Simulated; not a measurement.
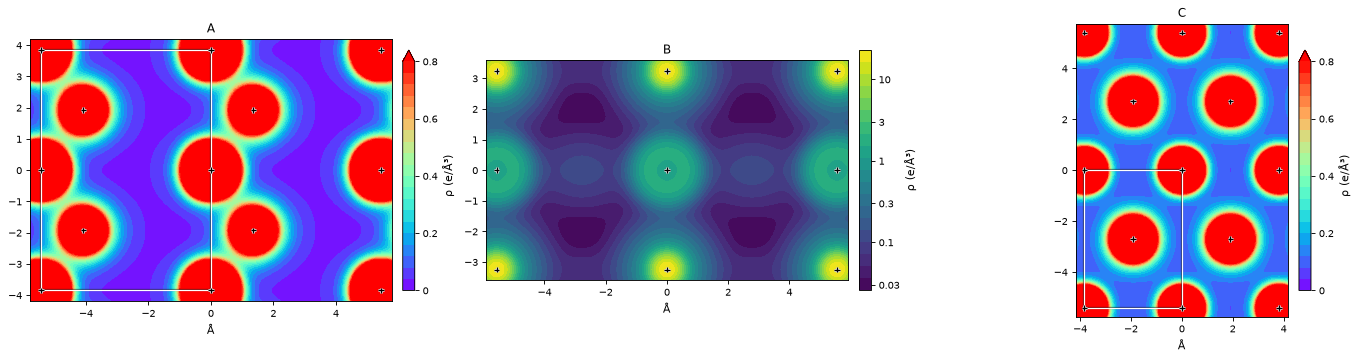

The valence pseudo-density of 3 systems, each on a plane through atoms (crosses mark nuclei in the plane).

The calculation used DFT, PBE, PAW with the program's default frozen-core files, scalar-relativistic.

System 1: LaSb, the (010) plane of the conventional cell. Space group P6₃/mmc.

```
La Sb
1.0
     5.56234    0.00000    0.00000
    -2.78117    4.81713    0.00000
     0.00000    0.00000    6.48648
La Sb
2 2
Direct
  0.33333 0.66667 0.75000
  0.66667 0.33333 0.25000
  0.33333 0.66667 0.25000
  0.66667 0.33333 0.75000
```

System 2: YTl, the (110) plane of the conventional cell. Space group Pm-3m; a cell that goes back to a database of computed crystals (as listed there, or changed since), not necessarily the ambient phase.

```cif
data_structure
_symmetry_space_group_name_H-M 'P 1'
_symmetry_Int_Tables_number 1
_cell_length_a 3.8273
_cell_length_b 3.8273
_cell_length_c 3.8273
_cell_angle_alpha 90.000
_cell_angle_beta 90.000
_cell_angle_gamma 90.000
_cell_volume 56.06
loop_
_atom_site_label
_atom_site_type_symbol
_atom_site_fract_x
_atom_site_fract_y
_atom_site_fract_z
_atom_site_occupancy
Y1 Y 0.50000 0.50000 0.50000 1
Tl1 Tl 0.00000 0.00000 0.00000 1
```

System 3: EuN, the (101) plane of the conventional cell. Space group F-43m; computed pressure about −2 GPa in this cell; no Hubbard U on the f states and no spin–orbit coupling; spin-polarised.

```
CELL_PARAMETERS angstrom
5.44188 0.00000 0.00000
0.00000 0.00000 -5.44188
0.00000 5.44188 0.00000
ATOMIC_POSITIONS crystal
Eu 0.50000 0.50000 0.00000
Eu 0.00000 0.50000 0.50000
Eu 0.00000 0.00000 0.00000
Eu 0.50000 0.00000 0.50000
N 0.25000 0.75000 0.25000
N 0.75000 0.75000 0.75000
N 0.75000 0.25000 0.25000
N 0.25000 0.25000 0.75000
```

### Match each panel to its system.

Panel A is system 3, EuN: the plane holds Eu and N. Eu–N (2.36 Å): ρ at the midpoint is about 0.48 e/Å³. Panel B is system 1, LaSb: the plane holds La and Sb. Panel C is system 2, YTl: the plane holds Y and Tl. Y–Tl (3.31 Å): ρ is about 0.14 e/Å³ halfway.

Cost: 3 timed runs behind this (inputs of 2 to 4 atoms) took 6.5 to 71 s of wall time each, on one thread (processor not recorded). Launch command of the longest: `dft run input.yaml --threads 1 --pin off --max-ram 3072MiB --backend cpu --events-out ev --progress --plain --runs-dir out`. The program was a development build.
